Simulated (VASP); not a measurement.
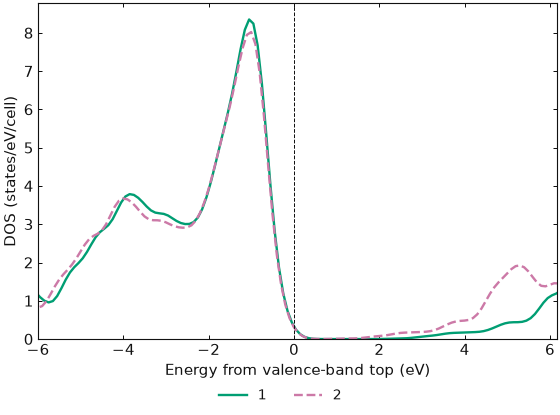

Total densities of states of rutile-type SnO₂, space group P4_2/mnm, 6 atoms in the cell (a = 4.738 Å, c = 3.187 Å (tetragonal axes)), by two methods on the same cell. The DOS curves are built from the levels of the k mesh with Gaussians 0.55 eV wide, which also blur the band edges; ripples of that width can come from the mesh. Each is counted from its own valence-band top.

Q: Which curve is which? The methods: LDA, LAK.

A: 1 is LAK; 2 is LDA. LAK gives a gap of 2.40 eV and LDA gives a gap of 1.17 eV.

Settings. LAK: VASP PAW PBE potentials, release 64 (Sn_d, O), no spin polarisation, no spin-orbit coupling, 6×6×8 k mesh, 520 eV cutoff, Fermi-Dirac smearing of 0.05 eV (VASP). LDA: VASP PAW LDA potentials, release 64 (Sn_d, O), no spin polarisation, no spin-orbit coupling, 6×6×8 k mesh, 520 eV cutoff, Fermi-Dirac smearing of 0.05 eV (VASP 6.6.1).

Gaps are the smallest over all k points computed. The cell is at 8 GPa in LAK and 0 GPa in LDA. LAK: the PAW data sets were made with another functional. LDA, GGA and most meta-GGA functionals understate gaps.

Wall times with 6 atoms in the input: LDA band structure, 3.1 min on one MPI rank of AMD EPYC 7R13 (Zen 3); LAK band structure, 25 min on one MPI rank of AMD EPYC 7R43 (Zen 3). Launch command: `mpirun -np 1 vasp_std > vasp.out`. Each time covers all that its run computed. The hosts were shared with other jobs, which can slow a run.
